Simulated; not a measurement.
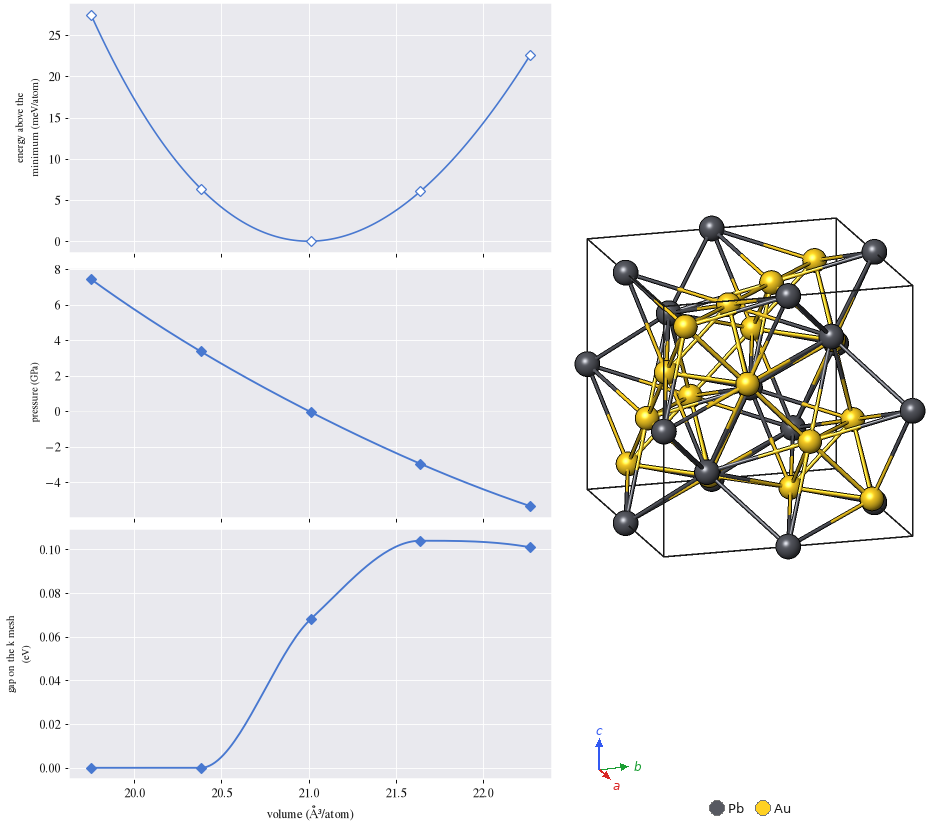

Plotted: energy above the minimum, pressure and gap on the k mesh against volume for PbAu₂, space group Fd-3m (No. 227). The conventional cell is drawn beside the plot.

Structure:
```cif
data_structure
_symmetry_space_group_name_H-M 'P 1'
_symmetry_Int_Tables_number 1
_cell_length_a 5.6282
_cell_length_b 5.6282
_cell_length_c 5.6282
_cell_angle_alpha 60.000
_cell_angle_beta 60.000
_cell_angle_gamma 60.000
_cell_volume 126.07
loop_
_atom_site_label
_atom_site_type_symbol
_atom_site_fract_x
_atom_site_fract_y
_atom_site_fract_z
_atom_site_occupancy
Pb1 Pb 0.00000 0.00000 0.00000 1
Pb2 Pb 0.25000 0.25000 0.25000 1
Au1 Au 0.62500 0.62500 0.62500 1
Au2 Au 0.12500 0.62500 0.62500 1
Au3 Au 0.62500 0.62500 0.12500 1
Au4 Au 0.62500 0.12500 0.62500 1
```

Method: third-order Birch-Murnaghan fit to density functional energies at scaled volumes of the given relaxed cell, shape and atoms relaxed at each volume (as far as symmetry leaves them free); energies count from the fitted minimum; plane waves with PAW datasets, Γ-centred k mesh. Level: PBEsol, no spin polarisation.

wave cutoff 420 eV; k mesh 8×8×8; occupations Gaussian; smearing width 0.01 eV.

### Give the fitted equation-of-state parameters.

A third-order Birch–Murnaghan fit gives V0 = 21.00 Å³/atom, B0 = 105 GPa and B′ = 4.7.

### What does the pressure do across the range?

It falls from 7.45 GPa at volume 19.750 Å³/atom to −5.35 GPa at 22.272 Å³/atom, and changes sign near 21.00 Å³/atom.

Keep in mind: a crossing between the sampled k points may be missed; narrow smearing for a metal.

The computed values:

```json
{"volume (Å³/atom)": "19.750", "energy above the minimum (meV/atom)": "27.5", "pressure (GPa)": "7.45", "gap on the k mesh (eV)": "0.000"}
{"volume (Å³/atom)": "20.381", "energy above the minimum (meV/atom)": "6.4", "pressure (GPa)": "3.37", "gap on the k mesh (eV)": "0.000"}
{"volume (Å³/atom)": "21.011", "energy above the minimum (meV/atom)": "0.0", "pressure (GPa)": "-0.04", "gap on the k mesh (eV)": "0.068"}
{"volume (Å³/atom)": "21.641", "energy above the minimum (meV/atom)": "6.1", "pressure (GPa)": "-2.96", "gap on the k mesh (eV)": "0.104"}
{"volume (Å³/atom)": "22.272", "energy above the minimum (meV/atom)": "22.6", "pressure (GPa)": "-5.35", "gap on the k mesh (eV)": "0.101"}
```

Wall-clock times with 6 atoms in the input, where recorded: PBEsol single point (4 runs), 11 to 12 s each; PBEsol cell relaxation, 62 s. They ran on one thread of Arm Neoverse V1. Launch command: `dft run input.yaml --threads 1 --pin off --max-ram 2560MiB --backend cpu --events-out ev --progress --plain --runs-dir out`. The times give a sense of scale, and aren't a controlled comparison. The hosts were shared with other jobs. The program was a development build.
